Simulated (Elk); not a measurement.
## A series of single points on Au

System: Au (1 atom in the cell).
Method: Kohn-Sham DFT of a periodic cell, LDA, APW+lo converged, no spin polarisation (Elk 11.2.3 (patched build)).

The 7 runs differ only in the geometry, by an even scaling of the cell at fixed fractional positions. The structure derives from an entry of the Crystallography Open Database.

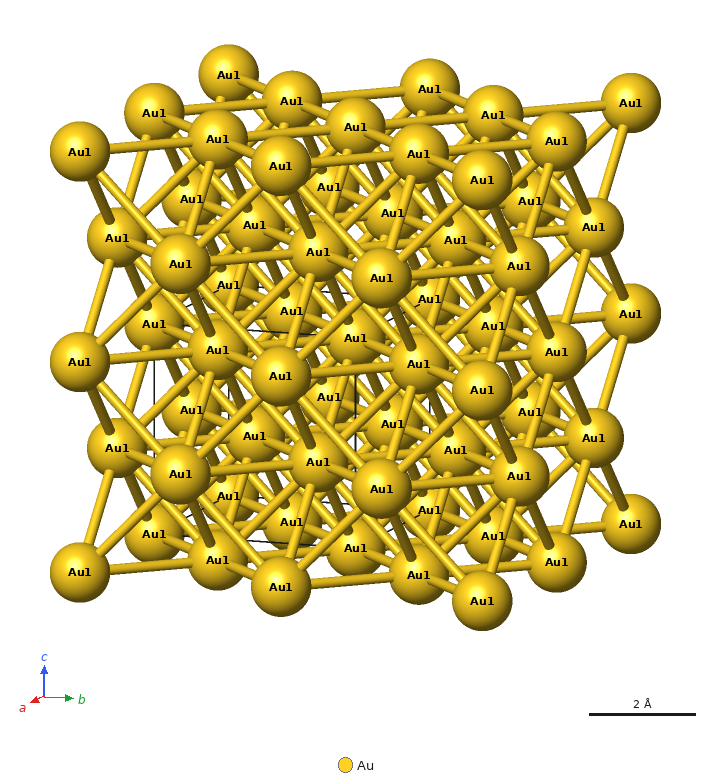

Figure 1. The structure of run 4 (ball-and-stick view of the cell 4 times as large as that of the calculation, set on its symmetry axes, repeated 2 × 2 × 2, seen slightly off an axis; atoms are numbered from 1 in the order of the input). An atom can appear more than once, as a periodic image.

## The input (elk.in) of run 4
```
tasks
  0

xctype
  3

rgkmax
  10.0

gmaxvr
  20.0

lmaxapw
  10

lmaxo
  8

nrmtscf
  1.5

nxlo
  2

lorbcnd
  .true.

nempty
  8

epspot
  1e-06

epsengy
  1e-05

maxscl
  120

stype
  3

swidth
  0.001837466

tforce
  .true.

sppath
  './'

avec
  0.00000000000 3.84559266361 3.84559266361
  3.84559266361 0.00000000000 3.84559266361
  3.84559266361 3.84559266361 0.00000000000

atoms
  1
  'Au.in'
  1
  0.0000000000 0.0000000000 0.0000000000   0.000 0.000 0.000

ngridk
  11 11 11
```

## Species file Au.in of run 4
```
 'Au'                                       : spsymb
 'gold'                                     : spname
  -79.0000                                  : spzn
   359048.0562                              : spmass
  0.225018E-06    2.5500    44.0868    700    : rminsp, rmt, rmaxsp, nrmt
  22                                        : nstsp
   1   0   1   2.00000  T                   : nsp, lsp, ksp, occsp, spcore
   2   0   1   2.00000  T
   2   1   1   2.00000  T
   2   1   2   4.00000  T
   3   0   1   2.00000  T
   3   1   1   2.00000  T
   3   1   2   4.00000  T
   3   2   2   4.00000  T
   3   2   3   6.00000  T
   4   0   1   2.00000  T
   4   1   1   2.00000  T
   4   1   2   4.00000  T
   4   2   2   4.00000  T
   4   2   3   6.00000  T
   4   3   3   6.00000  F
   4   3   4   8.00000  F
   5   0   1   2.00000  T
   5   1   1   2.00000  F
   5   1   2   4.00000  F
   5   2   2   4.00000  F
   5   2   3   6.00000  F
   6   0   1   1.00000  F
   1                                        : apword
    0.1500   0  F                           : apwe0, apwdm, apwve
   0                                        : nlx
   7                                        : nlorb
   0   2                                    : lorbl, lorbord
    0.1500   0  F                           : lorbe0, lorbdm, lorbve
    0.1500   1  F
   1   2                                    : lorbl, lorbord
    0.1500   0  F                           : lorbe0, lorbdm, lorbve
    0.1500   1  F
   2   2                                    : lorbl, lorbord
    0.1500   0  F                           : lorbe0, lorbdm, lorbve
    0.1500   1  F
   3   2                                    : lorbl, lorbord
    0.1500   0  F                           : lorbe0, lorbdm, lorbve
    0.1500   1  F
   3   2                                    : lorbl, lorbord
    0.1500   0  F                           : lorbe0, lorbdm, lorbve
   -2.9275   0  T
   1   2                                    : lorbl, lorbord
    0.1500   0  F                           : lorbe0, lorbdm, lorbve
   -2.0422   0  T
   2   2                                    : lorbl, lorbord
    0.1500   0  F                           : lorbe0, lorbdm, lorbve
   -0.2406   0  T
```

Command:
```bash
OMP_NUM_THREADS=2 elk
```

Lattice vectors (Å) and fractional positions of run 4:
```
   0.000000    2.035000    2.035000
   2.035000    0.000000    2.035000
   2.035000    2.035000    0.000000
Au  0.000000  0.000000  0.000000
```

Run 5 differs from it as follows:
```diff
-  0.00000000000 3.84559266361 3.84559266361
-  3.84559266361 0.00000000000 3.84559266361
-  3.84559266361 3.84559266361 0.00000000000
+  0.00000000000 3.87106090700 3.87106090700
+  3.87106090700 0.00000000000 3.87106090700
+  3.87106090700 3.87106090700 0.00000000000
```

## Results, with one run withheld

```tsv
run	volume per atom (Å³)	free energy per atom, from the lowest run given (meV)
1	15.843	21.49
2	16.181	5.87
3	16.518	0.00
4	16.855	2.53
5	17.192	?
6	17.529	29.12
7	17.866	51.42
```

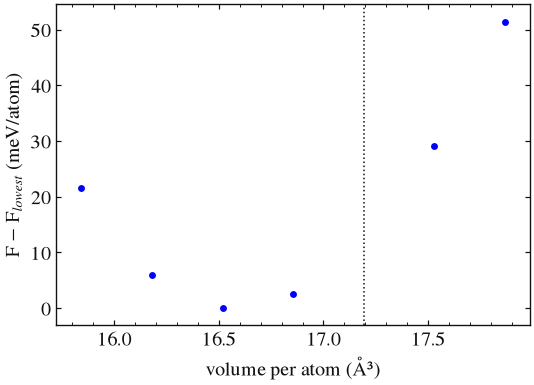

Figure 2. Free energy per atom of the runs given; the dotted line marks run 5.

What should run 5 give?

A cubic polynomial in V^(−2/3) (the Birch–Murnaghan form), fitted to the 6 runs given, misses them by at most 0.02 meV per atom. With x = V^(−2/3) − 0.15261 Å⁻², it reads F = 1.2048 − 2262.5 x + 9.3679e+05 x² + 4.1215e+06 x³ (meV per atom). At run 5 it gives 12.56 meV per atom, and the run itself gives 12.59. The fit has its minimum at 16.578 Å³ per atom, where V d²F/dV² gives 193 GPa: the bulk modulus at this level, since symmetry fixes the shape and the positions.

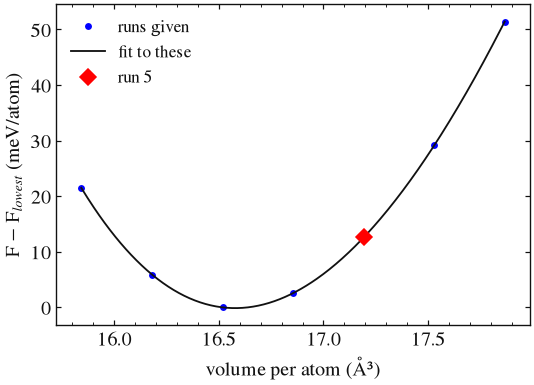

Figure 3. The fit and the withheld run.

## End of the output (run 5)
```
[...]
 Madelung                    :     -24001.014323266
 xc potential                :     -471.18027863243
 exchange                    :     -346.63230820534
 correlation                 :     -8.2807077063950
 electron entropic           :    -0.40041091381014E-04
 total energy                :     -19037.400715064



Charges :
 core                        :    48.00000000
 valence                     :    31.00000000
 interstitial                :    1.409329948
 muffin-tins (core leakage)
  species : 1 (Au)
   atom 1                    :    77.59067005     (  0.3764927346E-03)
 total in muffin-tins        :    77.59067005
 total calculated charge     :    78.99995966
 total charge                :    79.00000000
 error                       :   0.4033612578E-04

┌──────────────────────────────┐
│ Self-consistent loop stopped │
└──────────────────────────────┘

Warning : core states of species 1 leak from the muffin-tin :   0.3764927346E-03

Wrote STATE.OUT

Forces :
 species :    1 (Au)
  atom :    1
   Hellmann-Feynman          :    -0.00000000   -0.00000000    0.00000000
   IBS                       :     0.00000000    0.00000000    0.00000000
   total force               :     0.00000000    0.00000000    0.00000000
   total magnitude           :     0.00000000
```

The program warns: core states of species 1 leak from the muffin-tin. Spin–orbit coupling is left out, which matters for Au.

Cost: 7 timed runs behind this (LDA equation of state) needed 18 to 19 s of wall time each (median 19 s), on 2 threads of Arm Neoverse V2. The hosts were shared with other jobs, which can slow a run.
